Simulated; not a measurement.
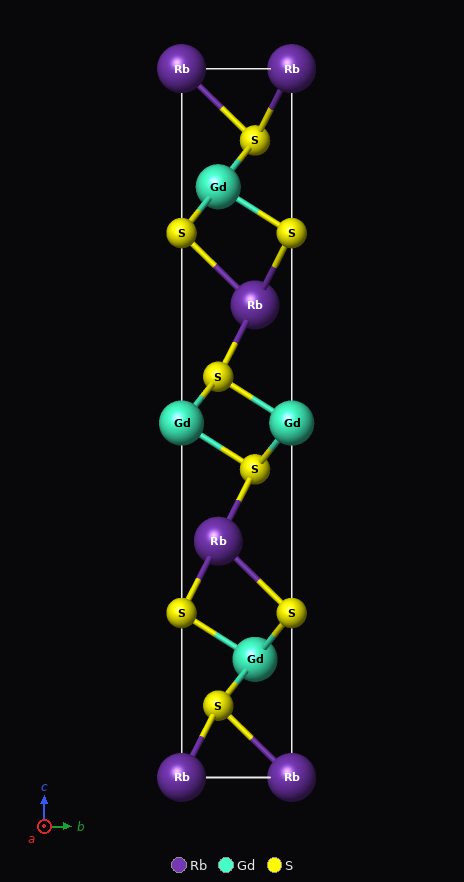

Ball-and-stick drawing of the structure, looking along the a axis. The wireframe shows the conventional unit cell.

Cell dimensions are a = 4.110 Å, b = 4.110 Å, c = 22.900 Å, α = 90.00°, β = 90.00°, γ = 120.00°.

The composition is RbGdS2.

Question: What are the crystal system and the lattice centring?

Answer: Rhombohedral (trigonal R) lattice; the crystal system is trigonal.

Question: Describe the connectivity.

Answer: With all bonds counted the structure is a three-dimensional framework. Leaving out the bonds to Rb, what remains is GdS2 layers parallel to (001).

The structure was taken from a measured structure from the Crystallography Open Database. Earlier steps of the study may have refined or changed the cell and positions. A calculation with the program used it as input.

The run behind this (4 atoms in its input) needed 14 s of wall time on 2 threads of Intel Xeon 6975P-C (Granite Rapids), with a peak memory of 0.66 GiB. The host was shared with other jobs. The program was a development build.
